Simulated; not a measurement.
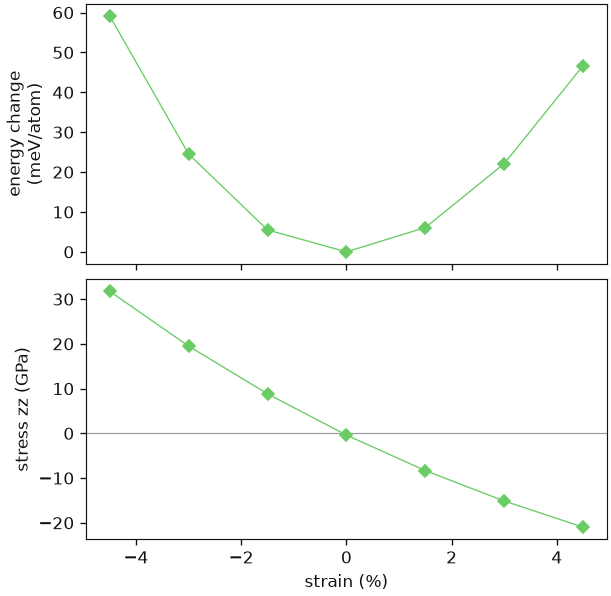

The plot gives the computed energy change and stress zz against strain for PIr₂, space group Fm-3m (No. 225).

Cell as given: a = 3.950 Å, b = 3.950 Å, c = 5.586 Å, α = 90.00°, β = 90.00°, γ = 90.00°; 6 atoms.

How it was computed, with an electronic-structure code: energy, stress and cell of a relaxed crystal along a series of strains, atoms and what the cell freedom names relaxed within the symmetry; stress is positive in compression; plane waves with PAW datasets, Γ-centred k mesh; energies extrapolated to zero smearing. Level: PBE, no spin polarisation.

```csv
setting,value
wave cutoff,420 eV
k mesh,10×10×6
occupations,Gaussian
smearing width,0.1 eV
strain kind,stretch along c with a and b held
cell freedom,"cell held, only c stretched"
```

**Is the given structure stable along this path?**

Yes: the energy rises on both sides of the starting structure, which is therefore a minimum along this path.

**How does the stress zz vary with strain?**

It falls from 31.75 GPa at strain −4.5 % to −20.98 GPa at 4.5 %, and changes sign near −0.1 %.

Caveats: given cell holds a small stress on this mesh.

Time and hardware: 7 timed runs behind this (PBE single point; inputs of 6 atoms) needed 14 to 24 s of wall time each (median 17 s), on one thread (processor not recorded). Launch command of the longest: `dft run input.yaml --threads 1 --pin off --max-ram 1331MiB --backend cpu --events-out ev --progress --plain --runs-dir out`. The program was a development build.
